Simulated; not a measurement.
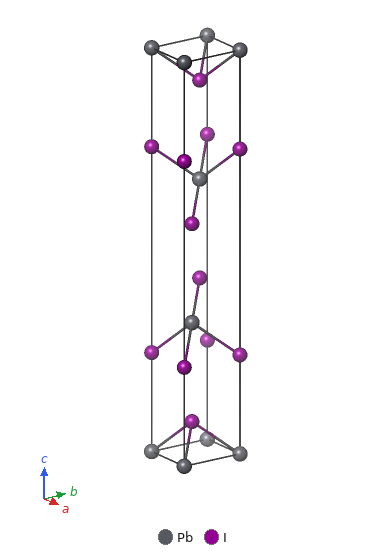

The crystal in a ball-and-stick representation, seen slightly off an axis. The wireframe shows the conventional unit cell. Cell: a = 4.56 Å, b = 4.56 Å, c = 20.96 Å, α = 90.00°, β = 90.00°, γ = 120.00°.

The model is a structure as deposited in the Crystallography Open Database, scaled to 100.4 % of the listed volume; its atoms and cell weren't optimised. It went into a calculation with the program.

State composition, symmetry and coordination.

Formula: PbI2. Its lattice is rhombohedral (trigonal R), its space group R-3m (No. 166). The prototype is cadmium chloride (CdCl₂) type. Counting shared atoms by their share gives 3 Pb, 6 I, or 9 atoms. Pb is linked to six I in an octahedral arrangement at about 3.2 Å. Each I atom has three Pb in a trigonal pyramidal arrangement at about 3.2 Å around it. The contacts within bonding distance build PbI2 layers parallel to (001).

The calculation used DFT, PAW plane waves, PBEsol, spin-orbit, with plane-wave cutoff 420 eV, k-points about 0.23 Å⁻¹ apart, Gaussian smearing of 0.11 eV, no moments seeded, so the run stays non-magnetic, spinor wavefunctions.

Does it come out as a metal, or with a gap?

A semiconductor at this level, with a gap of 1.40 eV on the k-mesh.

List the Bader charges.

Pb +0.83 e; I -0.42 e.

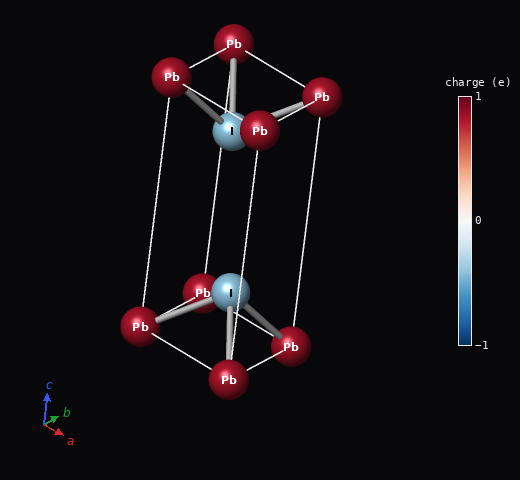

The atoms coloured by those charges. The run's cell of 3 atoms is drawn, so axes and origin can differ from the first picture.

Is the structure relaxed at this level of theory?

Yes. The largest force is 0.01 eV/Å. The pressure is -0.1 GPa, close to zero.

Cost: the run behind this (3 atoms in its input) needed 84 s on 2 threads (processor not recorded). The program was a development build.
